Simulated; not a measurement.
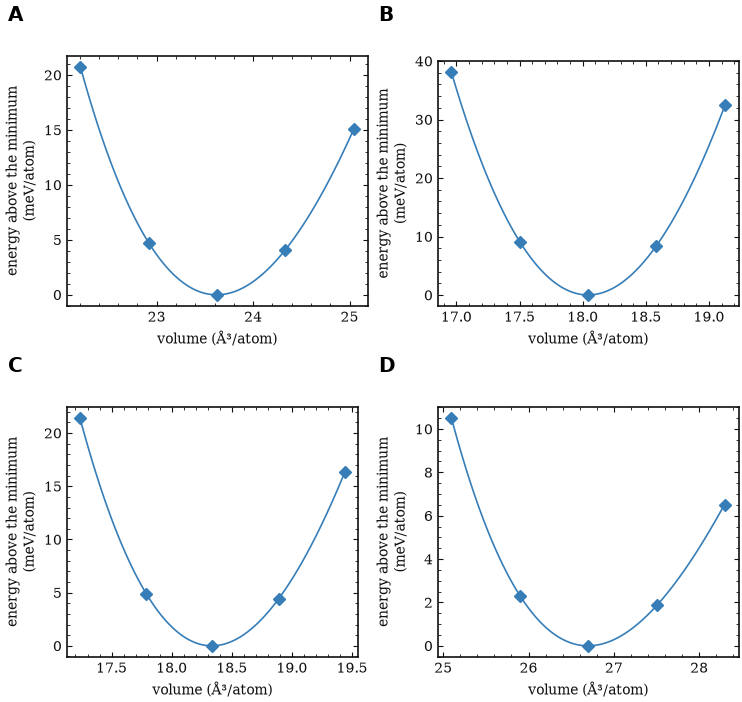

Each panel shows the energy above the minimum against volume for one of these solids: In₂Au, Fm-3m (No. 225); InAg₃, Pm-3m (No. 221); Nb, Im-3m (No. 229); PbS, Cmcm (No. 63).

How it was computed, with an electronic-structure code: third-order Birch-Murnaghan fit to density functional energies at scaled volumes of the given relaxed cell, shape and atoms relaxed at each volume (as far as symmetry leaves them free); energies count from the fitted minimum; plane waves with PAW datasets, Γ-centred k mesh. Level: r2SCAN, no spin polarisation.

> Match the panels to the solids.

A is In₂Au (energy above the minimum from 0.0 meV/atom to 20.7 meV/atom, V0 23.62 Å³/atom, B0 66.4 GPa); B is Nb (energy above the minimum from 0.0 meV/atom to 38.1 meV/atom, V0 18.04 Å³/atom, B0 173 GPa); C is InAg₃ (energy above the minimum from 0.0 meV/atom to 21.4 meV/atom, V0 18.33 Å³/atom, B0 90.2 GPa); D is PbS (energy above the minimum from 0.0 meV/atom to 10.5 meV/atom, V0 26.7 Å³/atom, B0 27.6 GPa).

For PbS, limits of the calculation: pressure derivative unusual.

Timing: 20 of the runs behind this needed 4.5 s to 2.7 min of wall time each (median 23 s), on one thread of Arm Neoverse V1 or Arm Neoverse V2. The hosts were shared with other jobs. The program was a development build.
